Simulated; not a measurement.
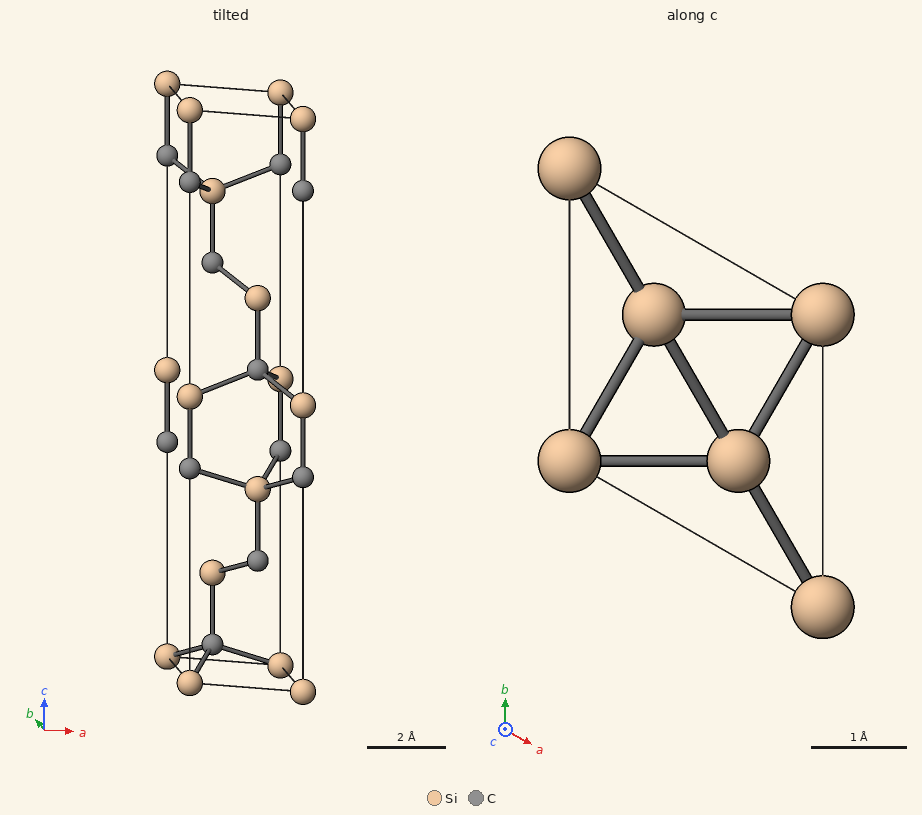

Ball-and-stick model, viewed slightly off an axis and along the c axis. The frame is the conventional unit cell; atoms at its boundary are shown with their periodic copies.

SiC, space group P6_3mc (No. 186), a = 3.078 Å, b = 3.078 Å, c = 15.108 Å, α = 90.00°, β = 90.00°, γ = 120.00°. Starting structure: a structure listed in the Materials Project. Earlier steps of the study may have refined or changed the cell and positions. It went into a calculation with the program.

This one geometry was computed with an electronic-structure code (DFT, plane waves, PAW) at six levels of theory: r2SCANh, r2SCAN, dielectric-dependent PBE0 (fraction 1/eps_inf of PBE), HSE06, PBE and LDA. It was relaxed beforehand with r2SCAN.

> Which level gives the highest pressure at this volume, and what does that say about its equilibrium volume?

Highest: PBE (3.5 GPa), which points to the largest equilibrium volume. Lowest, with the smallest volume: LDA (-4.2 GPa). Levels within 0.5 GPa of each other can't be told apart.

> How does the band gap change with the level of theory?

LDA: a gap of 1.97 eV, indirect; PBE: a gap of 2.02 eV, indirect; r2SCAN: a gap of 2.39 eV, indirect; HSE06: a gap of 2.91 eV, indirect; dielectric-dependent PBE0 (fraction 1/eps_inf of PBE): a gap of 2.93 eV, indirect; r2SCANh: a gap of 2.97 eV, indirect.

> Collect the results in a table.

| level | cutoff (eV) | k-mesh of the run's cell | gap (eV) | pressure (GPa) |
| --- | --- | --- | --- | --- |
| r2SCANh | 500 | 6×6×2 | 2.97 | -1.3 |
| r2SCAN | 500 | 12×12×2 | 2.39 | 0.0 |
| dielectric-dependent PBE0 (fraction 1/eps_inf of PBE) | 420 | 6×6×2 | 2.93 | 0.7 |
| HSE06 | 420 | 6×6×2 | 2.91 | -1.2 |
| PBE | 420 | 12×12×2 | 2.02 | 3.5 |
| LDA | 420 | 12×12×2 | 1.97 | -4.2 |

Gaps are taken on the k-mesh, the band path or extra points of each run.

Time and hardware: 6 timed runs behind this (inputs of 12 atoms) took 5.6 s to 2.3 min of wall time each (median 54 s), on 4 threads of Arm Neoverse V2. For example: LDA single point, 5.6 s; r2SCAN single point, 9.4 s; PBE band structure, 9.9 s; HSE06 single point, 99 s; r2SCANh single point, 1.9 min. Launch command: `dft run input.yaml --threads 4 --pin off --max-ram 7372MiB --backend cpu --events-out ev --progress --plain --runs-dir out`. The times give a sense of scale, and aren't a controlled comparison. The hosts were shared, so the times are rough. The program was a development build.
